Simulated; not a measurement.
LiSn$_{4}$Ir (I4/mcm, No. 140): coordinates from a relaxation with DFT, PAW plane waves, pbe.

```cif
data_structure
_symmetry_space_group_name_H-M 'P 1'
_symmetry_Int_Tables_number 1
_cell_length_a 6.6804
_cell_length_b 6.6804
_cell_length_c 11.5322
_cell_angle_alpha 90.000
_cell_angle_beta 90.000
_cell_angle_gamma 90.000
_cell_volume 514.66
loop_
_atom_site_label
_atom_site_type_symbol
_atom_site_fract_x
_atom_site_fract_y
_atom_site_fract_z
_atom_site_occupancy
Ir1 Ir 0.50000 0.50000 0.25000 1
Ir2 Ir 0.00000 0.00000 0.25000 1
Li1 Li 0.00000 0.00000 0.50000 1
Li2 Li 0.50000 0.50000 0.50000 1
Sn1 Sn 0.65854 0.84146 0.36473 1
Sn2 Sn 0.15854 0.65854 0.36473 1
Sn3 Sn 0.34146 0.15854 0.36473 1
Sn4 Sn 0.84146 0.34146 0.36473 1
Sn5 Sn 0.65854 0.15854 0.13527 1
Sn6 Sn 0.15854 0.34146 0.13527 1
Sn7 Sn 0.34146 0.84146 0.13527 1
Sn8 Sn 0.84146 0.65854 0.13527 1
Ir3 Ir 0.00000 0.00000 0.75000 1
Ir4 Ir 0.50000 0.50000 0.75000 1
Li3 Li 0.50000 0.50000 0.00000 1
Li4 Li 0.00000 0.00000 0.00000 1
Sn9 Sn 0.15854 0.34146 0.86473 1
Sn10 Sn 0.65854 0.15854 0.86473 1
Sn11 Sn 0.84146 0.65854 0.86473 1
Sn12 Sn 0.34146 0.84146 0.86473 1
Sn13 Sn 0.15854 0.65854 0.63527 1
Sn14 Sn 0.65854 0.84146 0.63527 1
Sn15 Sn 0.84146 0.34146 0.63527 1
Sn16 Sn 0.34146 0.15854 0.63527 1
```

What will a HAADF-like image along [221] show? Simulation: incoherent imaging, intensity Z^1.6 per atom, probe width 0.51 Å, thin sample. The probe carries 25 % of its weight in a tail 2.5 times as wide. The display is stretched by a gamma of 0.8; percentages refer to the linear signal. Shot noise was added.

Answer. The columns repeat on a rectangular net of 2.46 × 4.72 Å (plane group p2mm). The brightest columns hold 2 Ir + 2 Li per repeat; in falling brightness follow 2 Sn (about 45 %). Brightness is counted from the darkest point of the image. The closest visible columns (Ir + Li and Sn) are 0.86 Å apart in projection. Along the beam the structure repeats every 22.14 Å (by the cell; the image doesn't show it).

```tsv
column	atoms along the beam per repeat	peak brightness
Ir + Li	2 Ir, 2 Li	100 %
Sn	2 Sn	45 %
```

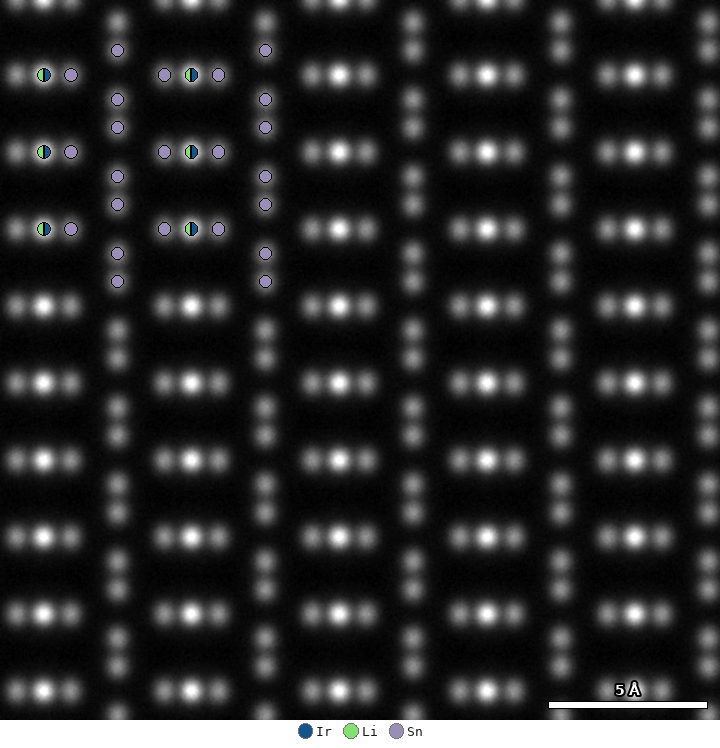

The simulated image, with the columns of the model marked in one corner.

Timing: the run behind this (12 atoms in its input) took 2.2 min of wall time on 2 threads of Arm Neoverse V2. Command: `dft run input.yaml --threads 2 --pin off --max-ram 3584MiB --backend cpu --events-out ev --progress --plain --runs-dir out`. The host was shared with other jobs. The program was a development build.
